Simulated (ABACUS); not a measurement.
**Single-point calculation at one volume of an equation of state of ZnS (part 2 of 2)**

The same run, continued: ZnS (4 atoms in the cell); Kohn-Sham DFT of a periodic cell, PBEsol, PseudoDojo NC SR 0.4.1 PBEsol standard, no spin polarisation (ABACUS 3.10.1); cutoff 1142.88 eV, 8×8×5 k-mesh, fermi-dirac of 0.05 eV. The structure derives from an entry of the Crystallography Open Database. It belongs to a series of runs on one base structure; here: volume scaled by 1.06.

Log, continued:
```
 Density error is 3.13737742071e-06
                          Error Threshold = 1.59819439759e-07
----------------------------------------------------------
     Energy           Rydberg                 eV
----------------------------------------------------------
 E_KohnSham     -879.9651340803      -11972.5398648265
 E_Harris       -879.9668468539      -11972.5631683063
 E_Fermi        0.5469853687         7.4421177372
----------------------------------------------------------

 PW ALGORITHM --------------- ION=   1  ELEC=   6--------------------------------

 Density error is 2.85913245526e-07
                          Error Threshold = 6.03341811676e-09
----------------------------------------------------------
     Energy           Rydberg                 eV
----------------------------------------------------------
 E_KohnSham     -879.9651348611      -11972.5398754491
 E_Harris       -879.9539229463      -11972.3873295231
 E_Fermi        0.5472046269         7.4451008973
----------------------------------------------------------

 PW ALGORITHM --------------- ION=   1  ELEC=   7--------------------------------

 Density error is 1.52616868979e-08
                          Error Threshold = 5.49833164473e-10
----------------------------------------------------------
     Energy           Rydberg                 eV
----------------------------------------------------------
 E_KohnSham     -879.9651349530      -11972.5398766993
 E_Harris       -879.9655329518      -11972.5452917513
 E_Fermi        0.5472343072         7.4455047184
----------------------------------------------------------

 PW ALGORITHM --------------- ION=   1  ELEC=   8--------------------------------

 Density error is 9.57997085742e-10
                          Error Threshold = 2.93493978807e-11
----------------------------------------------------------
     Energy           Rydberg                 eV
----------------------------------------------------------
 E_KohnSham     -879.9651349590      -11972.5398767810
 E_KS(sigma->0) -879.9651349590      -11972.5398767808
 E_Harris       -879.9644250597      -11972.5302181065
 E_band         -95.5656503269       -1300.2373775213
 E_one_elec     -731.3125296248      -9950.0174216913
 E_Hartree      374.2484090447       5091.9108304422
 E_xc           -101.5498353765      -1381.6563920820
 E_Ewald        -421.3511790023      -5732.7768934496
 E_entropy(-TS) -0.0000000000        -0.0000000002
 E_descf        0.0000000000         0.0000000000
 E_exx          0.0000000000         0.0000000000
 E_Fermi        0.5472558967         7.4457984599
----------------------------------------------------------

 charge density convergence is achieved
 final etot is -11972.539877 eV
 EFERMI = 7.4457984599 eV

 STATE ENERGY(eV) AND OCCUPATIONS    NSPIN == 1
 1/8 kpoint (Cartesian) = 0.0000 0.0000 0.0000 (7367 pws)
       1       -118.011     0.00625000
       2       -118.011     0.00625000
       3       -72.3289     0.00625000
       4       -72.3289     0.00625000
       5       -72.3289     0.00625000
       6       -72.3289     0.00625000
       7       -72.3276     0.00625000
       8       -72.3275     0.00625000
       9       -6.33529     0.00625000
      10       -5.49949     0.00625000
      11       0.282285     0.00625000
      12       0.282285     0.00625000
      13       0.338402     0.00625000
      14       0.338402     0.00625000
      15       0.354200     0.00625000
      16       0.700500     0.00625000
      17       0.700500     0.00625000
      18       0.770525     0.00625000
      19       0.770525     0.00625000
      20       0.927560     0.00625000
      21        1.61335     0.00625000
      22        5.67824     0.00625000
      23        5.67824     0.00625000
      24        6.45621     0.00625000
      25        6.45621     0.00625000
      26        6.48545     0.00625000
      27        8.33171    1.26158e-10
      28        9.24816    1.38294e-18
      29        12.6973    1.52129e-48
      30        12.6973    1.52129e-48
      31        12.9905    4.31786e-51
      32        13.9489    2.04306e-59

 2/8 kpoint (Cartesian) = -0.032169 0.018573 0.0000 (7335 pws)
       1       -118.011      0.0375000
       2       -118.011      0.0375000
       3       -72.3290      0.0375000
       4       -72.3289      0.0375000
       5       -72.3289      0.0375000
       6       -72.3289      0.0375000
       7       -72.3276      0.0375000
       8       -72.3275      0.0375000
       9       -6.23787      0.0375000
      10       -5.44409      0.0375000
      11       0.278113      0.0375000
      12       0.304737      0.0375000
      13       0.347547      0.0375000
      14       0.367021      0.0375000
      15       0.376499      0.0375000
      16       0.688379      0.0375000
      17       0.698747      0.0375000
      18       0.727811      0.0375000
      19       0.774051      0.0375000
      20       0.961681      0.0375000
      21        1.75002      0.0375000
      22        4.90982      0.0375000
      23        5.45035      0.0375000
      24        5.57040      0.0375000
      25        6.32217      0.0375000
      26        6.36728      0.0375000
      27        9.13993    7.22700e-17
      28        9.94330    7.60365e-24
      29        12.2808    3.78419e-44
      30        13.0145    1.60197e-50
      31        13.1925    4.56227e-52
      32        13.7708    4.31877e-57

 3/8 kpoint (Cartesian) = -0.064338 0.037145 0.0000 (7301 pws)
       1       -118.011      0.0375000
       2       -118.011      0.0375000
       3       -72.3290      0.0375000
       4       -72.3290      0.0375000
       5       -72.3290      0.0375000
       6       -72.3289      0.0375000
       7       -72.3276      0.0375000
       8       -72.3275      0.0375000
       9       -5.97759      0.0375000
      10       -5.31487      0.0375000
      11       0.286779      0.0375000
      12       0.354753      0.0375000
      13       0.374391      0.0375000
      14       0.439359      0.0375000
      15       0.445638      0.0375000
      16       0.662194      0.0375000
      17       0.688641      0.0375000
      18       0.704141      0.0375000
      19       0.782044      0.0375000
      20        1.00409      0.0375000
      21        2.05760      0.0375000
      22        3.66241      0.0375000
      23        4.26327      0.0375000
      24        4.97449      0.0375000
      25        5.99267      0.0375000
      26        5.99948      0.0375000
      27        10.0838    4.57465e-25
      28        10.3787    1.25623e-27
      29        12.2575    6.02230e-44
      30        12.8561    3.80768e-49
      31        13.5163    7.01271e-55
      32        14.2268    4.73280e-61

 4/8 kpoint (Cartesian) = -0.096507 0.055718 0.0000 (7286 pws)
       1       -118.011      0.0375000
       2       -118.011      0.0375000
       3       -72.3290      0.0375000
       4       -72.3290      0.0375000
       5       -72.3290      0.0375000
       6       -72.3289      0.0375000
       7       -72.3276      0.0375000
       8       -72.3275      0.0375000
       9       -5.65863      0.0375000
      10       -5.21043      0.0375000
      11       0.320632      0.0375000
      12       0.395116      0.0375000
      13       0.443100      0.0375000
      14       0.515255      0.0375000
      15       0.555410      0.0375000
      16       0.629409      0.0375000
      17       0.707756      0.0375000
      18       0.727587      0.0375000
      19       0.791687      0.0375000
      20        1.04711      0.0375000
      21        1.99766      0.0375000
      22        2.93742      0.0375000
      23        3.41074      0.0375000
      24        4.55920      0.0375000
      25        5.41719      0.0375000
      26        5.69100      0.0375000
      27        10.1156    2.42425e-25
      28        10.4485    3.11119e-28
      29        11.8259    3.38050e-40
      30        13.1798    5.87463e-52
      31        13.5676    2.51600e-55
      32        14.8404    2.21362e-66

 5/8 kpoint (Cartesian) = 0.12868 0.22287 0.0000 (7292 pws)
       1       -118.011      0.0187500
       2       -118.011      0.0187500
       3       -72.3290      0.0187500
       4       -72.3290      0.0187500
       5       -72.3290      0.0187500
       6       -72.3289      0.0187500
       7       -72.3276      0.0187500
       8       -72.3275      0.0187500
       9       -5.48560      0.0187500
      10       -5.19636      0.0187500
      11       0.332703      0.0187500
      12       0.408042      0.0187500
      13       0.529073      0.0187500
      14       0.546810      0.0187500
      15       0.588902      0.0187500
      16       0.634855      0.0187500
      17       0.744446      0.0187500
      18       0.796973      0.0187500
      19       0.871497      0.0187500
      20       0.887519      0.0187500
      21        1.84026      0.0187500
      22        2.44693      0.0187500
      23        3.54338      0.0187500
      24        4.39786      0.0187500
      25        5.04371      0.0187500
      26        5.56770      0.0187500
      27        9.99862    1.25739e-24
      28        10.4842    7.61004e-29
      29        11.5597    3.46766e-38
      30        13.5133    3.72851e-55
      31        13.5483    1.85119e-55
      32        14.7273    1.06292e-65

 6/8 kpoint (Cartesian) = -0.032169 0.055718 0.0000 (7313 pws)
       1       -118.011      0.0375000
       2       -118.011      0.0375000
       3       -72.3290      0.0375000
       4       -72.3290      0.0375000
       5       -72.3290      0.0375000
       6       -72.3289      0.0375000
       7       -72.3276      0.0375000
       8       -72.3275      0.0375000
       9       -6.05846      0.0375000
      10       -5.35158      0.0375000
      11       0.289144      0.0375000
      12       0.333993      0.0375000
      13       0.379836      0.0375000
      14       0.392748      0.0375000
      15       0.432838      0.0375000
      16       0.673938      0.0375000
      17       0.687516      0.0375000
      18       0.703093      0.0375000
      19       0.779142      0.0375000
      20       0.993030      0.0375000
      21        1.97761      0.0375000
      22        4.09920      0.0375000
      23        4.50478      0.0375000
      24        5.08214      0.0375000
      25        5.97227      0.0375000
      26        6.13213      0.0375000
      27        9.97282    4.21296e-24
      28        10.7248    1.23842e-30
      29        11.9754    1.70083e-41
      30        12.8986    1.62857e-49
      31        13.4397    3.24822e-54
      32        13.6666    3.47202e-56

[... levels at 2 further k points ...]

------------------------------------------------------------------------------------------
 TOTAL-FORCE (eV/Angstrom)
------------------------------------------------------------------------------------------
                       Zn1         0.0000000000         0.0000000000         0.2416408744
                       Zn2         0.0000000000         0.0000000000         0.2416408744
                        S1         0.0000000000         0.0000000000        -0.2416408744
                        S2         0.0000000000         0.0000000000        -0.2416408744
------------------------------------------------------------------------------------------

----------------------------------------------------------------
 TOTAL-STRESS (KBAR)
----------------------------------------------------------------
       -46.7330644438         0.0000000007        -0.0000000000
         0.0000000007       -46.7330644447         0.0000000000
         0.0000000000         0.0000000000       -57.2348347469
----------------------------------------------------------------
 TOTAL-PRESSURE: -50.233655 KBAR

 --------------------------------------------
 !FINAL_ETOT_IS -11972.5398767809601850 eV
 --------------------------------------------
```

Standard output:
```
ABACUS v3.10.1

               Atomic-orbital Based Ab-initio Computation at UStc

d2933c7 ( +0800)

%%%%%%%%%%%%%%%%%%%%%%%%%%%%%%%%%%%%%%%%%%%%%%%%%%%%%%%%%%%%%%%%%%%%%%%%%%%%%%%%%%%%%%%%%%%%%%%%%%%%%%%%%
 Warning: the number of valence electrons in pseudopotential > 12 for Zn: [Ar] 3d10 4s2
 Pseudopotentials with additional electrons can yield (more) accurate outcomes, but may be less efficient.
 If you're confident that your chosen pseudopotential is appropriate, you can safely ignore this warning.
%%%%%%%%%%%%%%%%%%%%%%%%%%%%%%%%%%%%%%%%%%%%%%%%%%%%%%%%%%%%%%%%%%%%%%%%%%%%%%%%%%%%%%%%%%%%%%%%%%%%%%%%%

 UNIFORM GRID DIM        : 45 * 45 * 72
 UNIFORM GRID DIM(BIG)   : 45 * 45 * 72
 ---------------------------------------------------------
 Self-consistent calculations for electrons
 ---------------------------------------------------------
 SPIN    KPOINTS         PROCESSORS  THREADS
 1       30              4           4
 ---------------------------------------------------------
 Use plane wave basis
 ---------------------------------------------------------
 ELEMENT NATOM       XC
 Zn      2
 S       2
 ---------------------------------------------------------
 Initial plane wave basis and FFT box
 ---------------------------------------------------------
 -------------------------------------------
 SELF-CONSISTENT :
 -------------------------------------------
 START CHARGE      : atomic
 ITER       ETOT/eV          EDIFF/eV         DRHO
 DA1     -1.19716914e+04   0.00000000e+00   1.9010e-01
 DA2     -1.19724004e+04  -7.08981389e-01   4.4537e-02
 DA3     -1.19725367e+04  -1.36261355e-01   1.3277e-03
 DA4     -1.19725396e+04  -2.95675366e-03   8.3106e-05
 DA5     -1.19725399e+04  -2.30358242e-04   3.1374e-06
 DA6     -1.19725399e+04  -1.06225364e-05   2.8591e-07
 DA7     -1.19725399e+04  -1.25018894e-06   1.5262e-08
 DA8     -1.19725399e+04  -8.17013834e-08   9.5800e-10
----------------------------------------------------------------
 TOTAL-STRESS (KBAR)
----------------------------------------------------------------
       -46.7330644438         0.0000000007        -0.0000000000
         0.0000000007       -46.7330644447         0.0000000000
         0.0000000000         0.0000000000       -57.2348347469
----------------------------------------------------------------
 TOTAL-PRESSURE: -50.233655 KBAR
```

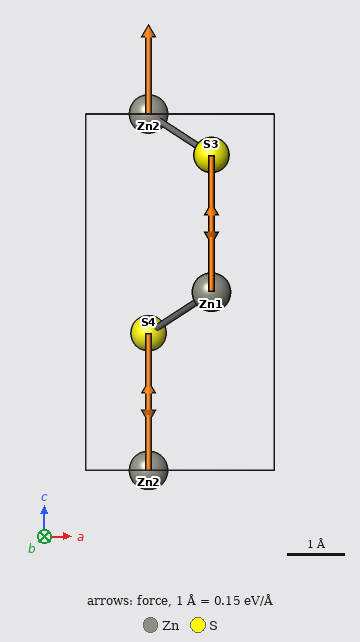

Figure 1. Forces on the atoms as orange arrows (ball-and-stick view of the cell of the calculation, along the b axis; atoms are numbered from 1 in the order of the input). The largest act on Zn1, Zn2 (0.24 eV/Å); S3, S4 (0.24 eV/Å). The geometry is not a stationary point of this energy.

The run was set up as follows.

Input file:
```
INPUT_PARAMETERS
suffix              ZnS
calculation         scf
basis_type          pw
pseudo_dir          ./
symmetry            1
dft_functional      pbesol
ecutwfc             84
pseudo_rcut         7
nspin               1
nbands              32
ks_solver           dav
smearing_method     fd
smearing_sigma      0.00367493
scf_thr             1e-08
scf_nmax            100
mixing_type         broyden
mixing_beta         0.7
cal_force           1
cal_stress          1
kpar                4
```

File STRU:
```
ATOMIC_SPECIES
Zn 65.3800 Zn.upf
S 32.0600 S.upf

LATTICE_CONSTANT
1.8897261246

LATTICE_VECTORS
3.8857444663 0.0000000000 0.0000000000
-1.9428722331 3.3651534204 0.0000000000
0.0000000000 0.0000000000 6.3562663350

ATOMIC_POSITIONS
Direct

Zn
0.0
2
0.6666666667 0.3333333333 0.5000000000 1 1 1
0.3333333333 0.6666666667 0.0000000000 1 1 1

S
0.0
2
0.6666666667 0.3333333333 0.8850000000 1 1 1
0.3333333333 0.6666666667 0.3850000000 1 1 1
```

File KPT:
```
K_POINTS
0
Gamma
8 8 5 0 0 0
```

Launch command:
```bash
OMP_NUM_THREADS=1 mpirun -np 4 abacus > log
```

Results in brief:

- outcome: converged
- space group (tolerance 0.01 Å): P6₃mc (186)
- electrons treated: 52
- free energy: −11972.5399 eV
- Fermi energy: 7.446 eV
- gap on the k-point mesh: 1.85 eV
- pressure: −5.02 GPa
- largest force (length of the vector): 0.242 eV/Å
- hardware: 4 threads of Intel Xeon (Granite Rapids), 32 GiB of memory available, shared host

Notes:

The cell is under a tension of 5.0 GPa at this level, so it is not at its equilibrium volume.
